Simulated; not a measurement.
## Geometry relaxation of WSe₂ (part 2 of 2)

WSe₂ (6 atoms in the cell); DFT PBEsol+D3(BJ), scalar-relativistic, plane waves, PAW, no spin polarisation; cutoff 420 eV, 12×12×4 k-mesh, Gaussian smearing of 0.02 eV. The structure derives from a Materials Project entry. It belongs to a series of runs on one base structure; here: biaxial strain in the a-b plane, c and atoms relaxed: -4.5 %.

Geometry of the input (Å; fractional positions):
```
3.0851  0.0000  0.0000
-1.5426  2.6718  0.0000
0.0000  0.0000  12.7519
W  0.6667  0.3333  0.2499
W  0.3333  0.6667  0.7501
Se 0.3333  0.6667  0.3868
Se 0.6667  0.3333  0.8869
Se 0.3333  0.6667  0.1131
Se 0.6667  0.3333  0.6132
```

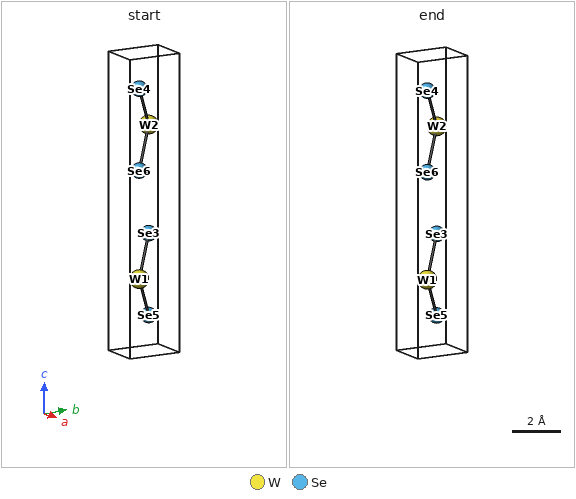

Figure 1. Before (left) and after (right) the relaxation, at one scale (ball-and-stick view of the cell of the calculation, seen slightly off an axis). The largest moves relative to the cell, 0.010 Å, are those of Se3 and Se6. By element the largest moves are Se 0.010 Å, W 0.001 Å. Cell: a = b stay at 3.085 Å, c 12.752 → 12.650 Å (−0.8 %). Volume −0.8 %. The space group, which depends on the tolerance, stays P6_3/mmc (No. 194). The energy falls by 0.5 meV per atom in 4 geometry steps. The largest force component goes from 0.066 to 0.0015 eV/Å. The pressure goes from 8.53 to 9.38 GPa. The line search rejected the trial step at point 1 (counted from 0) and went back. A last SCF at the same geometry on a re-selected plane-wave basis shifts the energy by +0.0 meV per atom. (Atoms are counted from 1 in the order of the input.)

```
basis re-selected at this cell: Δ(F+E_penalty+E_count) = +1.978e-4 eV, ΔP = +0.000 GPa vs the last step (what re-selecting the basis moved, of the pressure what is left beyond the Pulay correction that the steps carried, after the strain that the cell walked since its last selection, with what the two solves' SCF thresholds leave and, on support functions, any second-order correction that the steps lacked; it is no measure of the basis error at this ecutwfc). This SCF's stress stands 2.08e-3 GPa from its target on what of the cell is left free (relax.cell.stress_tol is 1.50e-2 GPa) and its largest allowed force component is 1.46e-3 eV/Å (relax.f_tol is 8.00e-3 eV/Å): within both
SCF converged after 6 iterations
Free energy (F): -42215.875669 eV
Harris-Foulkes:  -42215.875669 eV  (|F-HF|=7.28e-12)
Internal energy: -42215.875669 eV  (E = F + TS)
E sigma→0 (E₀):  -42215.875669 eV
Fermi energy:    15.892225 eV
--- Per-component energies (eV) ---
  E_band       = -1437.383724
  E_kinetic    = 1395.678276
  E_local      = -10013.752143  (includes V_loc(G=0)·N_el)
  E_nonlocal   = -2361.840093
  E_hartree    = 4904.617983
  E_xc         = -953.170397
  E_vxc        = -881.999603  (∫ρ·V_xc dr)
  E_paw        = -24344.660108  (= ΣΔE_a)
  E_vpaw       = 615.296345  (= ΣTr[D̂ρ^β])
  E_aug_tail   = -0.002444  (compensation charges beyond the density's cutoff)
  E_ewald      = -10844.141288
  E_disp       = -3.082842  (pairwise vdW)
  E_core_change = 4.477386  (= ΣΔE_core)
  E_smearing   = -0.000000  (= −TS)
  E_closure    = -0.000000  (closes the sum)
  Σ components = -42215.875669   (vs F -42215.875669, Δ=0.00e0)
--- Forces (eV/Å), atoms counted from 1 ---
  atom   1  W     -0.00000000     0.00000000    -0.00040892
  atom   2  W      0.00000000     0.00000000     0.00040892
  atom   3  Se     0.00000000     0.00000000    -0.00098126
  atom   4  Se    -0.00000000    -0.00000000     0.00146175
  atom   5  Se     0.00000000     0.00000000    -0.00146175
  atom   6  Se    -0.00000000    -0.00000000     0.00098126
  max |Σ_I F_I| component: 6.94e-18 eV/Å
--- Stress (GPa, compression-positive) ---
       14.074285       0.000000      -0.000000
        0.000000      14.074285       0.000000
       -0.000000       0.000000       0.002083
  P = ⅓ Tr σ = 9.3836 GPa (93.836 kbar)
--- Band table (eV; the first three rows and the last of 69) ---
  k-point 0: bands = ["-58.2356", "-58.2356", "-32.2191", "-32.2191", "-32.2188", "-32.2188", "-32.2184", "-32.2184", "-32.2182", "-32.2182", "-32.1975", "-32.1975", "-32.1965", "-32.1965", "-32.1964", "-32.1964", "-32.1954", "-32.1954", "-32.1914", "-32.1906", "-32.1900", "-32.1892", "-22.6886", "-22.6885", "-22.3055", "-22.3055", "-22.3054", "-22.3054", "-0.4496", "0.0428", "0.6198", "1.3997", "7.5739", "9.1797", "10.9410", "13.4647", "13.4647", "13.4863", "13.4863", "13.5781", "14.4773", "14.7927", "14.7927", "14.8774", "14.8774", "15.3787", "18.9091", "18.9091", "18.9856", "18.9856", "19.0972", "19.0972", "19.2628", "19.2628", "21.4723", "22.0768"]
  k-point 1: bands = ["-58.2356", "-58.2356", "-32.2190", "-32.2190", "-32.2189", "-32.2189", "-32.2184", "-32.2184", "-32.2182", "-32.2182", "-32.1974", "-32.1974", "-32.1968", "-32.1968", "-32.1960", "-32.1960", "-32.1955", "-32.1955", "-32.1913", "-32.1908", "-32.1898", "-32.1893", "-22.6886", "-22.6885", "-22.3054", "-22.3054", "-22.3054", "-22.3054", "-0.4035", "-0.0823", "0.7836", "1.3077", "7.7428", "8.8079", "11.3945", "13.0947", "13.4677", "13.4677", "13.4830", "13.4830", "14.7741", "14.8050", "14.8050", "14.8649", "14.8649", "15.3170", "18.9217", "18.9217", "18.9754", "18.9754", "19.1196", "19.1196", "19.2370", "19.2370", "21.5737", "22.0015"]
  k-point 2: bands = ["-58.2356", "-58.2356", "-32.2190", "-32.2190", "-32.2189", "-32.2189", "-32.2183", "-32.2183", "-32.2183", "-32.2183", "-32.1972", "-32.1972", "-32.1971", "-32.1971", "-32.1958", "-32.1958", "-32.1956", "-32.1956", "-32.1912", "-32.1910", "-32.1896", "-32.1894", "-22.6885", "-22.6885", "-22.3054", "-22.3054", "-22.3054", "-22.3054", "-0.2725", "-0.2708", "1.0699", "1.0716", "8.2000", "8.2027", "12.2446", "12.2470", "13.4752", "13.4752", "13.4753", "13.4753", "14.8347", "14.8347", "14.8350", "14.8350", "15.1177", "15.1214", "18.9491", "18.9491", "18.9502", "18.9502", "19.1766", "19.1766", "19.1769", "19.1769", "21.8007", "21.8010"]
  k-point 68: bands = ["-58.2059", "-58.2059", "-32.2158", "-32.2158", "-32.2134", "-32.2133", "-32.2133", "-32.2133", "-32.2129", "-32.2128", "-32.2006", "-32.2005", "-32.1994", "-32.1994", "-32.1983", "-32.1982", "-32.1979", "-32.1979", "-32.1861", "-32.1861", "-32.1839", "-32.1839", "-22.6427", "-22.6427", "-22.6038", "-22.6038", "-22.5801", "-22.5801", "2.8640", "2.8640", "3.0306", "3.0306", "9.3110", "9.3120", "9.4795", "9.4795", "10.5098", "10.5110", "10.8890", "10.8890", "12.1499", "12.1499", "12.4969", "12.4969", "15.2546", "15.2556", "17.6300", "17.6325", "17.9537", "17.9537", "19.1096", "19.1096", "20.4047", "20.4047", "22.4993", "22.4993"]
--- Relaxed structure (5 steps of the walk, 4 accepted, 1 SCFs on fresh bases) ---
  F+E_penalty+E_count = -42215.87566944 eV   max|allowed force component| = 1.462e-3 eV/Å   (the final SCF, on the basis selected at the relaxed cell)
  cell:  # Å, volume = 104.2733 Å³
    - [3.085108145327659, 2.886748874841584e-11, 1.4733184602544393e-29]
    - [-1.5425540726888296, 2.671782027261613, 1.3645857143310564e-18]
    - [-4.3789155739663446e-32, 6.5129195019975575e-18, 12.650322245765576]
  atoms:
    - { symbol: W, position: [0.6666666666666666, 0.33333333333333326, 0.25005456625283107] }
    - { symbol: W, position: [0.3333333333333333, 0.6666666666666665, 0.7499454337471692] }
    - { symbol: Se, position: [0.3333333333333333, 0.6666666666666665, 0.38758397263270244] }
    - { symbol: Se, position: [0.6666666666666666, 0.33333333333333326, 0.8874730333745825] }
    - { symbol: Se, position: [0.3333333333333333, 0.6666666666666665, 0.11252696662541758] }
    - { symbol: Se, position: [0.6666666666666666, 0.33333333333333326, 0.6124160273672977] }
```

Trajectory as extended XYZ (Å, eV, eV/Å), 6 frames, from step=1 to step=6:
```
6
Lattice="3.0851 0.0000 0.0000 -1.5426 2.6718 0.0000 0.0000 0.0000 12.7519" Properties=species:S:1:pos:R:3:forces:R:3 step=1 energy=-42215.87286 pressure_GPa=8.53
W     1.5426    0.8906    3.1873    0.0000   0.0000   0.0006
W     0.0000    1.7812    9.5646    0.0000   0.0000  -0.0006
Se    0.0000    1.7812    4.9324    0.0000   0.0000  -0.0636
Se    1.5426    0.8906   11.3098    0.0000   0.0000  -0.0656
Se    0.0000    1.7812    1.4422    0.0000   0.0000   0.0656
Se    1.5426    0.8906    7.8195    0.0000   0.0000   0.0636
6
Lattice="3.0851 0.0000 0.0000 -1.5426 2.6718 0.0000 0.0000 0.0000 12.4800" Properties=species:S:1:pos:R:3:forces:R:3 step=2 energy=-42215.86824 pressure_GPa=10.20 accepted=F
W     1.5426    0.8906    3.1264    0.0000   0.0000  -0.0089
W     0.0000    1.7812    9.3535    0.0000   0.0000   0.0089
Se    0.0000    1.7812    4.8638    0.0000   0.0000  -0.0468
Se    1.5426    0.8906   11.0909    0.0000   0.0000  -0.0218
Se    0.0000    1.7812    1.3891    0.0000   0.0000   0.0218
Se    1.5426    0.8906    7.6162    0.0000   0.0000   0.0468
6
Lattice="3.0851 0.0000 0.0000 -1.5426 2.6718 0.0000 0.0000 0.0000 12.6574" Properties=species:S:1:pos:R:3:forces:R:3 step=3 energy=-42215.87400 pressure_GPa=9.82
W     1.5426    0.8906    3.1478    0.0000   0.0000   0.0190
W     0.0000    1.7812    9.5096    0.0000   0.0000  -0.0190
Se    0.0000    1.7812    4.8834    0.0000   0.0000   0.1092
Se    1.5426    0.8906   11.2452    0.0000   0.0000   0.0627
Se    0.0000    1.7812    1.4122    0.0000   0.0000  -0.0627
Se    1.5426    0.8906    7.7740    0.0000   0.0000  -0.1092
6
Lattice="3.0851 0.0000 0.0000 -1.5426 2.6718 0.0000 0.0000 0.0000 12.6431" Properties=species:S:1:pos:R:3:forces:R:3 step=4 energy=-42215.87535 pressure_GPa=9.58
W     1.5426    0.8906    3.1711    0.0000   0.0000  -0.0141
W     0.0000    1.7812    9.4719    0.0000   0.0000   0.0141
Se    0.0000    1.7812    4.9092    0.0000   0.0000   0.0148
Se    1.5426    0.8906   11.2102    0.0000   0.0000   0.0428
Se    0.0000    1.7812    1.4329    0.0000   0.0000  -0.0428
Se    1.5426    0.8906    7.7339    0.0000   0.0000  -0.0148
6
Lattice="3.0851 0.0000 0.0000 -1.5426 2.6718 0.0000 0.0000 0.0000 12.6503" Properties=species:S:1:pos:R:3:forces:R:3 step=5 energy=-42215.87587 pressure_GPa=9.38
W     1.5426    0.8906    3.1633    0.0000   0.0000  -0.0004
W     0.0000    1.7812    9.4871    0.0000   0.0000   0.0004
Se    0.0000    1.7812    4.9031    0.0000   0.0000  -0.0010
Se    1.5426    0.8906   11.2268    0.0000   0.0000   0.0015
Se    0.0000    1.7812    1.4235    0.0000   0.0000  -0.0015
Se    1.5426    0.8906    7.7473    0.0000   0.0000   0.0010
6
Lattice="3.0851 0.0000 0.0000 -1.5426 2.6718 0.0000 0.0000 0.0000 12.6503" Properties=species:S:1:pos:R:3:forces:R:3 step=6 energy=-42215.87567 pressure_GPa=9.38
W     1.5426    0.8906    3.1633    0.0000   0.0000  -0.0004
W     0.0000    1.7812    9.4871    0.0000   0.0000   0.0004
Se    0.0000    1.7812    4.9031    0.0000   0.0000  -0.0010
Se    1.5426    0.8906   11.2268    0.0000   0.0000   0.0015
Se    0.0000    1.7812    1.4235    0.0000   0.0000  -0.0015
Se    1.5426    0.8906    7.7473    0.0000   0.0000   0.0010
```

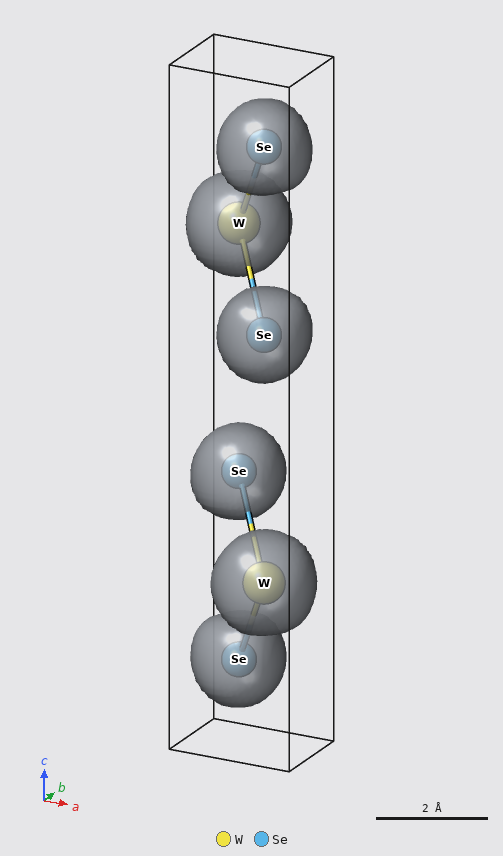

Figure 2. Isosurface of the valence pseudo-density at 0.8 e/Å³ (grey), seen slightly off an axis. Sticks mark near contacts. The outline is the cell set on symmetry axes. At this value the density breaks into separate islands; it holds about 75 % of the electrons treated as valence (semicore included). It is pinched off along the W–Se (2.49 Å) contacts. On the grid the lowest density along these lines, outside the cores, is 0.59 e/Å³ (W–Se, 2.49 Å). The fields are those of the smooth PAW valence density.

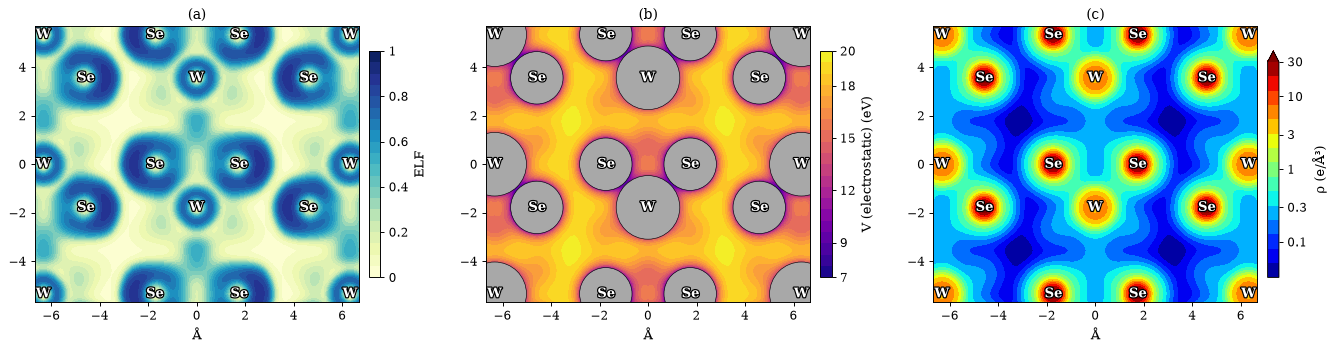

Figure 3. (a) electron localisation function; (b) electrostatic potential (local pseudopotential plus Hartree) felt by an electron; (c) valence pseudo-density on the (110) plane of the conventional cell. Grey discs, where drawn, cover atomic cores. Atoms in the plane: W and Se. W–Se (2.49 Å): ρ at the midpoint is about 0.59 e/Å³; the ELF is about 0.50 at the midpoint. Away from the nuclei the density in this plane falls to 0.03 e/Å³ at its lowest. The ELF has a maximum of about 0.55 in the space between the atoms. The strong features right at W lie inside the PAW spheres (semicore, d or f shells) and say nothing about bonding. Outside the cores the potential energy rises away from the atoms and is highest about 2.3 Å from the nearest atoms; outside the discs it spans about 12 eV, and its zero is arbitrary.

Results in brief:

- outcome: converged
- space group (tolerance 0.01 Å): P6₃/mmc (194)
- electrons treated: 92
- free energy: −42215.8757 eV
- Fermi energy: 15.892 eV
- gap on the k-point mesh: 0.66 eV
- pressure: 9.38 GPa
- final volume: 104.27 Å³
- largest force (length of the vector) at the end: 0.001 eV/Å
- final cell: a = 3.085 Å, b = 3.085 Å, c = 12.650 Å, α = 90.00°, β = 90.00°, γ = 120.00°
- wall time: 50 s
- peak memory: 0.67 GiB

Notes:

Spin–orbit coupling is left out, which matters for W.

Hardware: one thread of AMD EPYC 9R45 (Zen 5). The host was shared with other jobs. The program was a development build.
